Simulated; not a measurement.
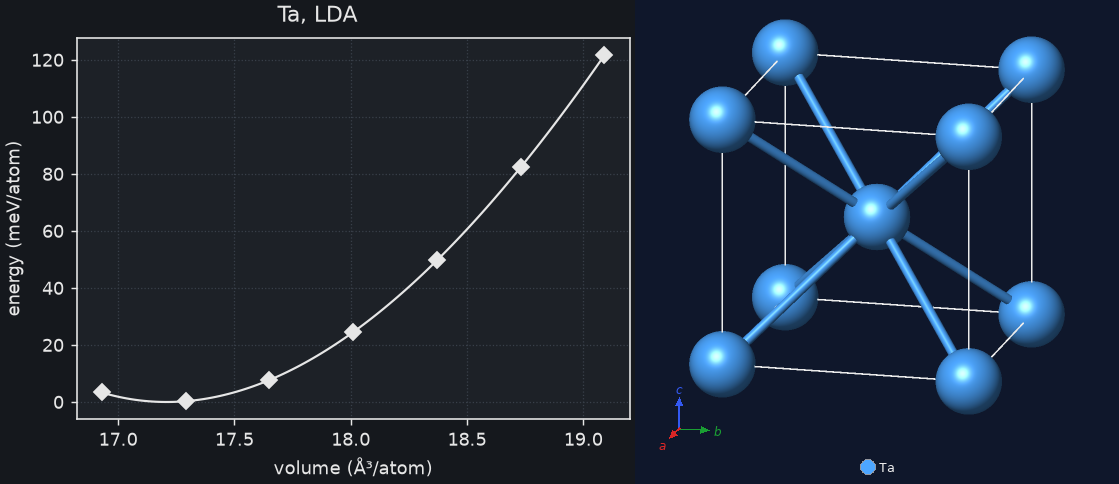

The figure shows the energy against volume for Ta, space group Im-3m (No. 229). The conventional cell is drawn beside the plot.

Cell as given: a = 2.860 Å, b = 2.860 Å, c = 2.860 Å, α = 109.47°, β = 109.47°, γ = 109.47°; 1 atom.

Computed with an electronic-structure code: plane-wave DFT, no spin polarisation; energies at scaled volumes of the given cell, shape and fractions fixed, counted from the fit's minimum, third-order Birch-Murnaghan fit. Level: LDA.

k mesh 11×11×11; occupations Fermi–Dirac; smearing width 0.05 eV; potentials built-in PAW; wave cutoff 420 eV; density cutoff 1680 eV.

This calculation gives: equilibrium volume 17.21 Å³/atom and bulk modulus 228 GPa.

Now the level changes from LDA to PBE. What happens?

The equilibrium volume rises from 17.21 to 18.25 Å³/atom (+6.0 %) and the bulk modulus falls from 228 to 195 GPa (−14 %). As usual, the local density approximation binds more tightly than this gradient-corrected functional.

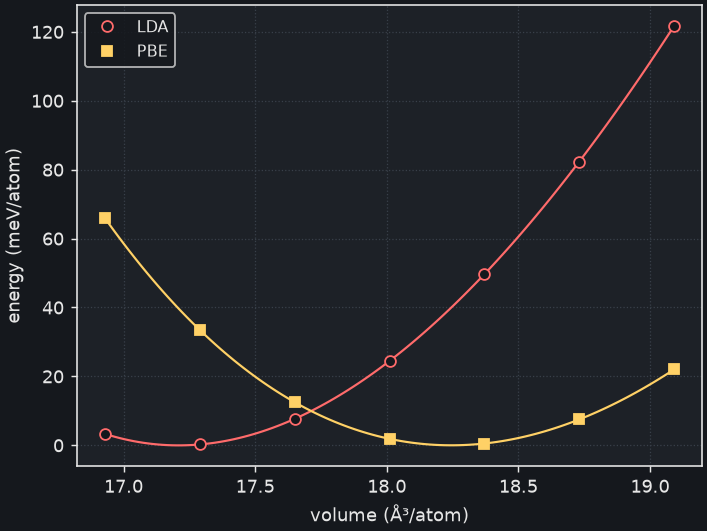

The two results together.

V0 and the bulk modulus come from third-order Birch–Murnaghan fits.

Wall time of the runs: PBE single point (7 runs), 0.39 to 0.51 s each; LDA single point (7 runs), 0.44 to 0.56 s each; PBE equation of state, 2.9 s; LDA equation of state, 3.4 s. They ran on 2 threads of Arm Neoverse V2. Each time covers all that its run computed. The hosts were shared, and the program was a development build.
